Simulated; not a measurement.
ZnIn$_{2}$Te$_{4}$

The calculation's input:

```
crystal:
  lattice:
    - [-3.1009233427, 3.1009233427, 6.2439704514]
    - [3.1009233427, -3.1009233427, 6.2439704514]
    - [3.1009233427, 3.1009233427, -6.2439704514]
  atoms:
    - { symbol: Zn, position: [0.0, 0.0, 0.0] }
    - { symbol: In, position: [0.5, 0.5, 0.0] }
    - { symbol: In, position: [0.75, 0.25, 0.5] }
    - { symbol: Te, position: [0.347471725, 0.3930705317, 0.4786485484] }
    - { symbol: Te, position: [0.6069294683, 0.0855780168, -0.0455988066] }
    - { symbol: Te, position: [0.9144219832, 0.8688231766, 0.5213514516] }
    - { symbol: Te, position: [0.1311768234, 0.652528275, 0.0455988066] }
kpoints:
  mp_grid: { grid: [6, 6, 6] }
  band_path:
    path:
      - [0.0, 0.0, 0.0]
      - [0.0, 0.0, 0.5]
      - [0.25, 0.25, 0.25]
      - [0.0, 0.5, 0.0]
      - [0.5, 0.5, -0.5]
      - [0.3116595557, 0.6883404443, -0.3116595557]
      - [-0.3116595557, 0.3116595557, 0.3116595557]
      - [-0.1233191114, 0.1233191114, 0.5]
      - [0.5, 0.5, -0.1233191114]
    npoints: 1
hamiltonian:
  xc: pbe
scf:
  occupations: { method: fermi_dirac, width: 0.02 }
  n_extra_bands: 10
magnetization:
  noncollinear: true
  spin_orbit: true
output:
  forces: true
  stress: true
  eigenvalues: true
  write_density: true
  write_potential: true
  elf: true
  volumetric_format: npy
```

Below, planes, directions and counts refer to the conventional cell (a = 6.20 Å, b = 6.20 Å, c = 12.49 Å, α = 90.00°, β = 90.00°, γ = 90.00°).

Space group I-4; started from the measured structure prototype, which need not be the ambient phase.

These are results of DFT, PBE with spin-orbit coupling, plane waves, PAW, not measurements.

What can the converged valence pseudo-density and electron localisation function tell about the bonding?

In–Te (2.82 Å): the density is about 0.37 e/Å³ at the midpoint; the ELF peaks at about 0.70 in the valence shell of Te, 1.3 Å from its nucleus, and is about 0.60 at the midpoint.

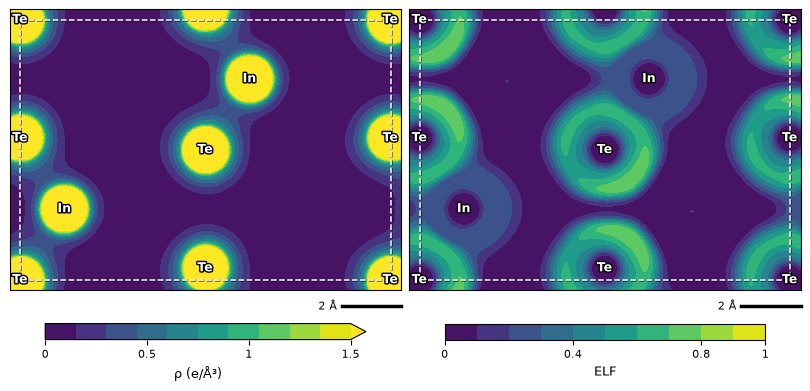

Computed valence pseudo-density and electron localisation function on the (110) plane of the conventional cell, in this order. 

The density is the valence pseudo-density of a PAW calculation; it isn't the true density close to the nuclei.

The run behind this (7 atoms in its input) took 9.7 s of wall time on one NVIDIA H100 GPU, with 2 threads of AMD EPYC 7R13 (Zen 3). The host was shared, so the time is rough. The program was a development build.
